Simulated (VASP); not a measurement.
# A series of single points on CaIn

System: CaIn (Pm-3m, 2 atoms in the cell).
Method: Kohn-Sham DFT of a periodic cell, PBE, VASP PAW PBE potentials, recommended, no spin polarisation (VASP 6.6.1).

The 7 runs differ only in the geometry, by an even scaling of the cell at fixed fractional positions. The structure derives from a Materials Project entry.

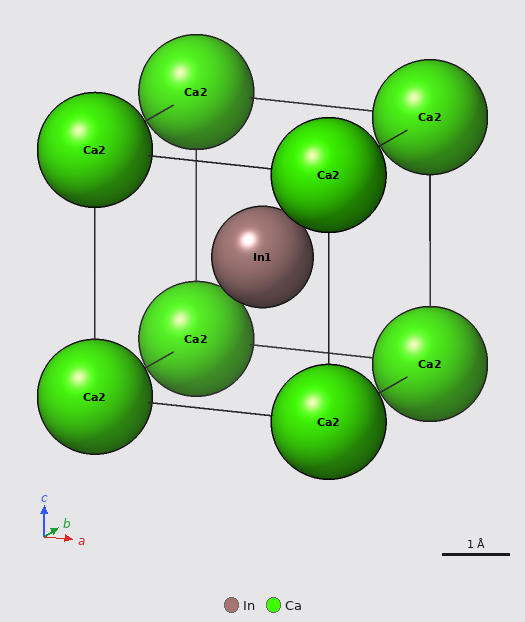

Figure 1. The structure of run 4 (spheres-only view of the cell of the calculation, seen slightly off an axis; atoms are numbered from 1 in the order of the input).

## INCAR of run 4
```
SYSTEM = CaIn
  PREC = Accurate
  ENCUT = 520
  EDIFF = 1E-7
  ISMEAR = -1
  SIGMA = 0.05
  LREAL = .False.
  LASPH = .True.
  NELM = 80
  ALGO = Normal
  ISIF = 2
  LWAVE = .False.
  LCHARG = .False.
  GGA = PE
  NBANDS = 18
```

## KPOINTS of run 4
```
Automatic mesh
0
Gamma
  7 7 7
  0 0 0
```

## POSCAR of run 4
```
CaIn
1.0
    3.8433653200      0.0000000000      0.0000000000
    0.0000000000      3.8433653200      0.0000000000
    0.0000000000      0.0000000000      3.8433653200
In Ca
1 1
Direct
    0.5000000000      0.5000000000      0.5000000000
    0.0000000000      0.0000000000      0.0000000000
```

Command:
```bash
cat potpaw_PBE.64/In_d/POTCAR potpaw_PBE.64/Ca_sv/POTCAR > POTCAR
mpirun -np 1 vasp_std > vasp.out
```

Run 6 has the same physical settings and fractional positions; its lattice vectors (Å) are:
```
   3.893942    0.000000    0.000000
   0.000000    3.893942    0.000000
   0.000000    0.000000    3.893942
```

## Results, with one run withheld

| run | volume per atom (Å³) | free energy per atom, from the lowest run given (meV) | pressure (GPa) |
| --- | --- | --- | --- |
| 1 | 26.683 | 20.73 | 3.20 |
| 2 | 27.251 | 10.93 | 2.23 |
| 3 | 27.818 | 4.43 | 1.35 |
| 4 | 28.386 | 0.88 | 0.56 |
| 5 | 28.954 | 0.00 | −0.15 |
| 6 | 29.521 | ? | ? |
| 7 | 30.089 | 5.18 | −1.37 |

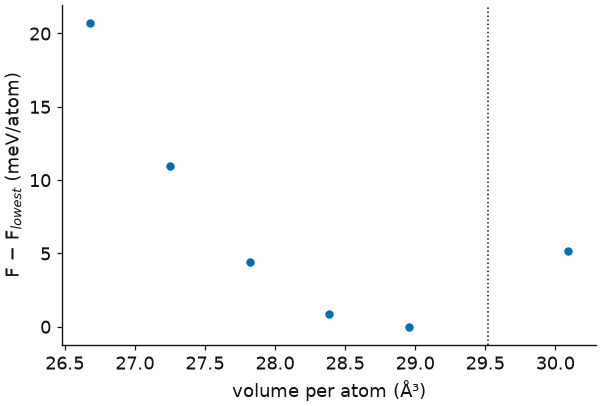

Figure 2. Free energy per atom of the runs given; the dotted line marks run 6.

What should run 6 give?

A cubic polynomial in V^(−2/3) (the Birch–Murnaghan form), fitted to the 6 runs given, misses them by under 0.01 meV per atom. With x = V^(−2/3) − 0.10804 Å⁻², it reads F = 1.9622 + 2240 x + 6.3204e+05 x² + 1.0307e+06 x³ (meV per atom). At run 6 it gives 1.51 meV per atom, and the run itself gives 1.51. The slope of the fit gives a pressure −dF/dV of −0.74 GPa there, and the run prints −0.79 GPa. The two needn't agree exactly: the fit is approximate, and the printed stress carries an error of its own. The fit has its minimum at 28.870 Å³ per atom, where V d²F/dV² gives 34.9 GPa: the bulk modulus at this level, since symmetry fixes the shape and the positions.

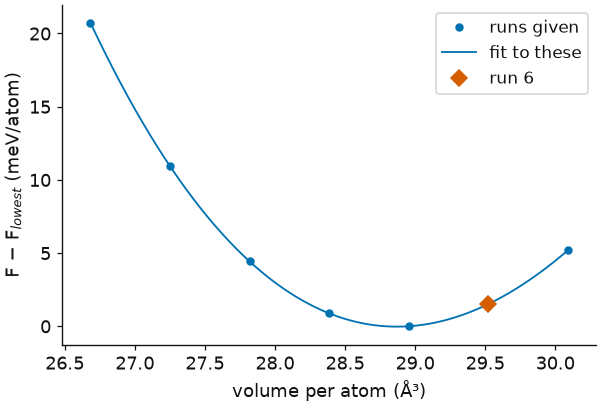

Figure 3. The fit and the withheld run.

## OSZICAR and lines of OUTCAR (run 6)
```
N       E                     dE             d eps       ncg     rms          rms(c)
DAV:   1     0.187535713391E+03    0.18754E+03   -0.11239E+04   720   0.142E+03
DAV:   2     0.404637314525E+01   -0.18349E+03   -0.17984E+03   724   0.354E+02
DAV:   3    -0.514461413411E+01   -0.91910E+01   -0.90982E+01   958   0.906E+01
DAV:   4    -0.552646112518E+01   -0.38185E+00   -0.38092E+00  1138   0.155E+01
DAV:   5    -0.553936124375E+01   -0.12900E-01   -0.12869E-01  1074   0.213E+00    0.383E+00
DAV:   6    -0.547945287961E+01    0.59908E-01   -0.15635E-01   966   0.479E+00    0.212E+00
DAV:   7    -0.547253068080E+01    0.69222E-02   -0.45423E-02   968   0.253E+00    0.575E-01
DAV:   8    -0.547135274849E+01    0.11779E-02   -0.73925E-03   976   0.975E-01    0.800E-02
DAV:   9    -0.547140451208E+01   -0.51764E-04   -0.38158E-04  1102   0.185E-01    0.471E-02
DAV:  10    -0.547143537440E+01   -0.30862E-04   -0.51073E-05   994   0.621E-02    0.153E-02
DAV:  11    -0.547143629223E+01   -0.91783E-06   -0.44792E-06   970   0.224E-02    0.680E-03
DAV:  12    -0.547143633925E+01   -0.47021E-07   -0.32998E-07   808   0.540E-03
   1 F= -.54714363E+01 E0= -.54654491E+01  d E =-.119744E-01
[... from OUTCAR:]
  free energy    TOTEN  =        -5.47143634 eV
  energy without entropy =       -5.45946192  energy(sigma->0) =       -5.46544913
 E-fermi :   4.6451     XC(G=0):  -9.2917     alpha+bet :-10.7918
  free  energy   TOTEN  =        -5.4714363393 eV
  energy  without entropy=       -5.4594619216  energy(sigma->0) =       -5.46544913
```

Wall times with 2 atoms in the input: PBE equation of state (6 runs), 12 to 17 s each; PBE single point, 17 s. They ran on one MPI rank of Intel Xeon Platinum 8488C (Sapphire Rapids). Each time covers all that its run computed. The hosts were shared, so the times are rough.
